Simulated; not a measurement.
Start from this file.

```cif
data_structure
_symmetry_space_group_name_H-M 'F -4 3 m'
_symmetry_Int_Tables_number 216
_cell_length_a 6.0507
_cell_length_b 6.0507
_cell_length_c 6.0507
_cell_angle_alpha 90.000
_cell_angle_beta 90.000
_cell_angle_gamma 90.000
_cell_volume 221.53
loop_
_atom_site_label
_atom_site_type_symbol
_atom_site_symmetry_multiplicity
_atom_site_Wyckoff_symbol
_atom_site_fract_x
_atom_site_fract_y
_atom_site_fract_z
_atom_site_occupancy
Hg1 Hg 4 a 0.00000 0.00000 0.00000 1
S1 S 4 d 0.25000 0.25000 0.75000 1
```

### Give a crystallographic description of this input.

The formula is HgS. The atoms follow space group F-43m (No. 216); the Bravais lattice is face-centred cubic. Among the common structure types it is zinc blende (sphalerite type). There are 8 atoms in the cell: 4 Hg, 4 S. Each Hg atom is coordinated by four S in a tetrahedral arrangement at 2.62 Å. Each S has four Hg in a tetrahedral arrangement at 2.62 Å. The bonds build a three-dimensional framework.

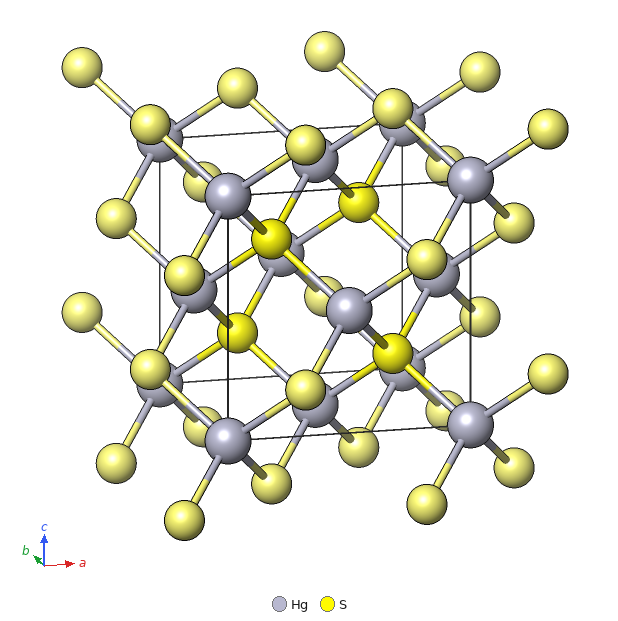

The structure above is drawn in ball-and-stick style and viewed slightly off an axis. The lines enclose the conventional unit cell; boundary atoms appear with their images. Bonded atoms from the next cells complete the picture, in fainter colours.

The cell started as a structure based on an entry of the Crystallography Open Database. The cell was then strained or its atoms displaced on purpose. A calculation with the program used it as input.

Timing: the PBE single point behind this (2 atoms in its input) took 6.6 s on one thread of Arm Neoverse V1. The command was `dft run input.yaml --threads 1 --pin off --max-ram 2560MiB --backend cpu --events-out ev --progress --plain --runs-dir out`. The host was shared, so the time is rough. The program was a development build.
